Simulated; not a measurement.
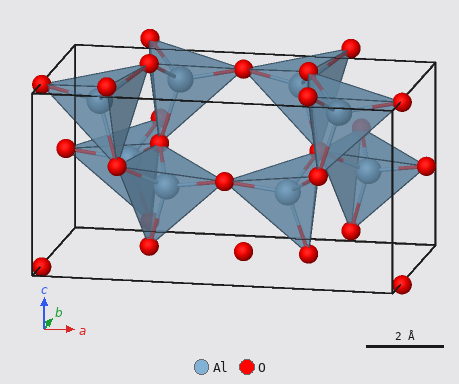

A polyhedral rendering, viewed slightly off an axis. The frame is the conventional unit cell; atoms at its boundary are shown with their periodic copies. Some atoms of the next cells are drawn as well.

Al₂O₃, space group Cmc2_1 (No. 36), a = 9.669 Å, b = 5.510 Å, c = 4.929 Å, α = 90.00°, β = 90.00°, γ = 90.00°. The structure was taken from a structure listed in the Materials Project. Earlier steps of the study, as a rule a relaxation of our own, may have changed the cell and positions, so they can lie some per cent off the listed ones. It went into a calculation with the program.

This one geometry was computed with an electronic-structure code (DFT, plane waves, PAW) at four levels of theory: HSE06, r2SCAN, PBE0 and PBE. It was relaxed beforehand with r2SCAN.

Question: Which level gives the highest pressure at this volume, and what does that say about its equilibrium volume?

Answer: Highest: PBE (4.4 GPa), which points to the largest equilibrium volume. Lowest, with the smallest volume: HSE06 (0.0 GPa), r2SCAN (0.0 GPa) and PBE0 (-0.1 GPa). Levels within 0.5 GPa of each other can't be told apart.

Question: How does the band gap change with the level of theory?

Answer: PBE: a gap of 4.35 eV, indirect, though the smallest direct gap is only 2 meV larger; r2SCAN: a gap of 4.97 eV, indirect, though the smallest direct gap is only 1 meV larger; HSE06: a gap of 6.06 eV, indirect, though the smallest direct gap is only 1 meV larger; PBE0: a gap of 6.82 eV, indirect, though the smallest direct gap is only 1 meV larger.

Question: Collect the results in a table.

Answer:
| level | cutoff (eV) | k-mesh of the run's cell | gap (eV) | pressure (GPa) |
| --- | --- | --- | --- | --- |
| HSE06 | 420 | 6×6×6 | 6.06 | 0.0 |
| r2SCAN | 500 | 6×6×6 | 4.97 | 0.0 |
| PBE0 | 420 | 6×6×6 | 6.82 | -0.1 |
| PBE | 420 | 6×6×6 | 4.35 | 4.4 |

Gaps are taken on the k-mesh, the band path or extra points of each run.

Wall times with 10 atoms in the input: PBE band structure, 13 s; r2SCAN single point, 14 s; PBE0 single point, 5.1 min; HSE06 single point, 5.6 min. They ran on 4 threads of Arm Neoverse V1. Launch command: `dft run input.yaml --threads 4 --pin off --max-ram 6451MiB --backend cpu --events-out ev --progress --plain --runs-dir out`. The times give a sense of scale, and aren't a controlled comparison. The hosts were shared, and the program was a development build.
